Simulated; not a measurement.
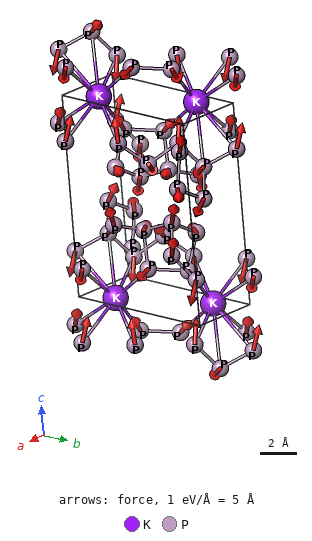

Starting geometry of a crystal of KP$_{15}$ (built on the database_2 type) with the computed forces as red arrows. A ball-and-stick model of the cell of the calculation, seen slightly off an axis.

Case: structure listed in a database for this formula (P-1, No. 2).

Level of theory: DFT PBE, scalar-relativistic, plane waves, PAW. Settings: plane-wave cutoff 420 eV; k-point mesh 4 × 4 × 4; occupations gaussian; smearing width 0.02 eV; no spin polarisation; cell and atoms relaxed; force threshold 0.01 eV/Å; at most 80 steps.

What follows when this structure is relaxed?

It isn't relaxed: the largest force vector, on P atoms, is 0.38 eV/Å. The final displacements have little in common with the starting forces (cosine between the two patterns −0.26). After 8 accepted moves (10 points after the start) the energy has fallen by 0.168 eV per cell of the calculation. Largest force component: 0.31 eV/Å at the start, 0.0044 eV/Å at the end. Pressure: 1.72 GPa at the start and −0.01 GPa at the end. At 2 points the geometry stayed and the basis and grid were re-selected for the new cell (energy shift of 9.4 meV per cell of the calculation at most each time). The largest moves relative to the cell, 0.15 Å, are those of P atoms. By element the largest moves are P 0.15 Å, K 0.05 Å. Cell: a 7.325 → 7.504 Å (+2.4 %), b 9.311 → 9.519 Å (+2.2 %), c 12.249 → 12.671 Å (+3.4 %), α 89.3° → 89.6°, β 78.4° → 79.1°, γ 70.3° → 68.8°. Volume +7.5 %. Near-neighbour distances that change, for instance: K–P 3.913 → 4.105 Å, K–P 3.906 → 4.056 Å, K–P 3.437 → 3.562 Å, K–P 3.750 → 3.872 Å. Bond angles that change, for instance: P–K–P 142.6° → 145.4°, P–K–P 96.3° → 93.4°, P–K–P 88.2° → 90.9°. The space group stays P-1 (No. 2).

The PBE cell relaxation behind this (32 atoms in its input) took 15 min of wall time on 4 threads of Intel Xeon Platinum 8488C (Sapphire Rapids), with a peak memory of 3.9 GiB. Launch command: `dft run input.yaml --threads 4 --pin off --max-ram 10240MiB --backend cpu --events-out ev --progress --plain --runs-dir out`. The host was shared, so the time is rough. The program was a development build.
